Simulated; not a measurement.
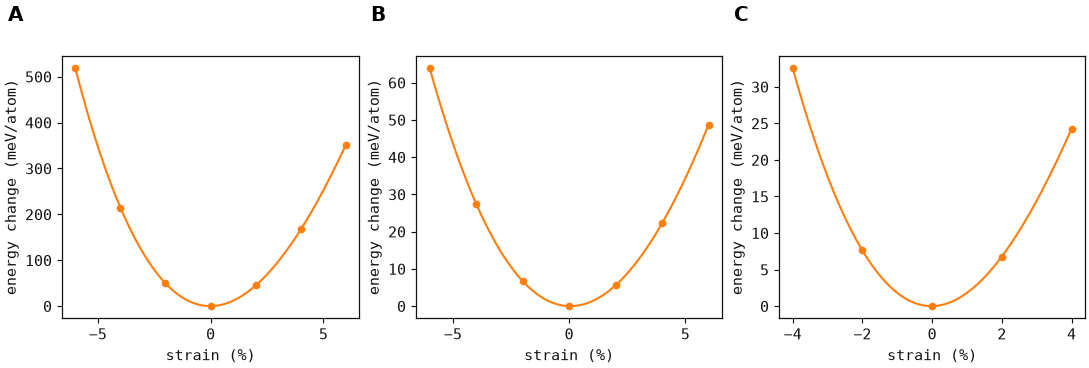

Each panel shows the energy change against strain for one of these solids: AlCu₃, Pmmn (No. 59), 11.9 Å³/atom, strain kind biaxial ab; Ta, Im-3m (No. 229), 17.7 Å³/atom, strain kind clamped c; TaRu, Pm-3m (No. 221), 15.5 Å³/atom, strain kind isotropic.

Method: energy, stress and cell of a relaxed crystal along a series of strains, atoms and what the cell freedom names relaxed within the symmetry; stress is positive in compression; plane waves with PAW datasets, Γ-centred k mesh; energies extrapolated to zero smearing. Level: PBEsol, no spin polarisation.

> Match the panels to the solids.

A is TaRu (energy change from 0 meV/atom to 519 meV/atom); B is Ta (energy change from 0.00 meV/atom to 63.91 meV/atom); C is AlCu₃ (energy change from 0.00 meV/atom to 32.56 meV/atom).

For Ta, limits of the calculation: given cell holds a small stress on this mesh.

For TaRu, limits of the calculation: far from the equilibrium volume; no spin polarisation, a magnetic state may lie lower.

Wall times: PBEsol single point (15 runs, 2 to 8 atoms), 2.2 to 32 s each on 1 to 2 threads; PBEsol cell relaxation (4 runs, 8 atoms), 3.5 to 3.8 min each on 2 threads. They ran on various Arm Neoverse and Intel Xeon processors. This isn't a like-for-like benchmark. The hosts were shared with other jobs. The program was a development build.
